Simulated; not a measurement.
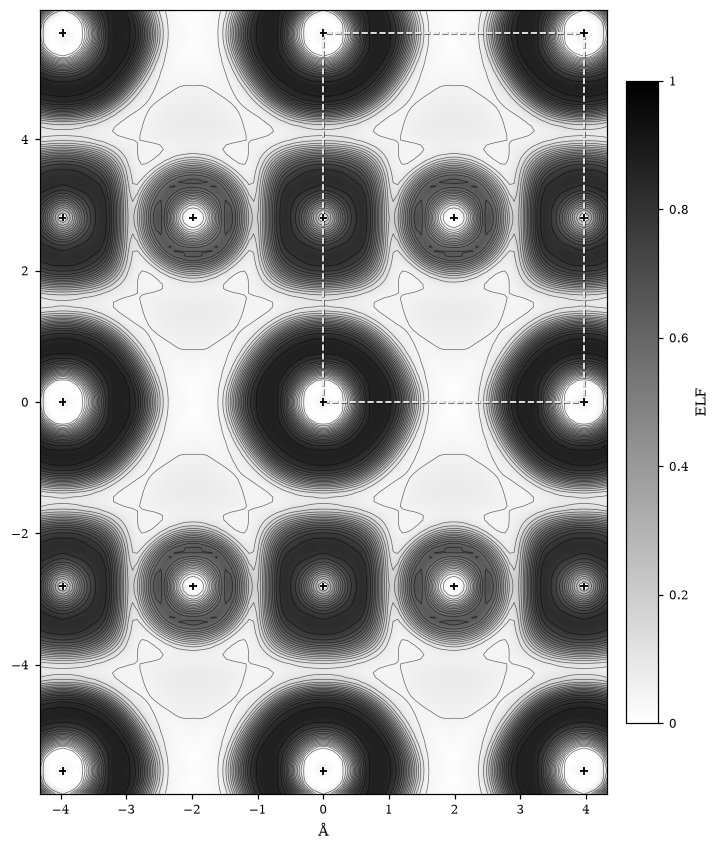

The electron localisation function on a plane through atoms (crosses mark nuclei in the plane).

Method: DFT PBEsol, scalar-relativistic, plane waves, PAW.

Candidates:
A. BaTiO3, a = 3.97 Å, b = 3.97 Å, c = 3.97 Å, α = 90.00°, β = 90.00°, γ = 90.00°. Space group Pm-3m; computed without spin polarisation.
B. Zr5S12 (slab), a = 3.63 Å, b = 8.61 Å, c = 27.14 Å, α = 90.00°, β = 90.00°, γ = 90.00°. Not relaxed (largest force 1.2 eV/Å).
C. W2N3, a = 4.98 Å, b = 8.57 Å, c = 5.32 Å, α = 90.00°, β = 108.34°, γ = 90.00°. Space group Cm; a cell that goes back to a database of computed crystals (as listed there, or changed since), not necessarily the ambient phase.

Q: Which candidate gave the map?

A: Candidate A: BaTiO3 on the (101̄) plane of the conventional cell, which holds Ba, Ti and O. Ti–O (1.98 Å): the ELF peaks at about 0.85 in the valence shell of O, 0.6 Å from its nucleus, and is about 0.20 at the midpoint: no shared electron pair shows on this line. Ba–O (2.81 Å): the ELF is about 0.15 at the midpoint (a closed-shell, largely ionic contact).

Timing: 3 timed runs behind this (PBEsol single point; inputs of 5 to 17 atoms) took 9.5 to 87 s of wall time each, on 2 threads of various AMD EPYC, Arm Neoverse and Intel Xeon processors. The hosts were shared, and the program was a development build.
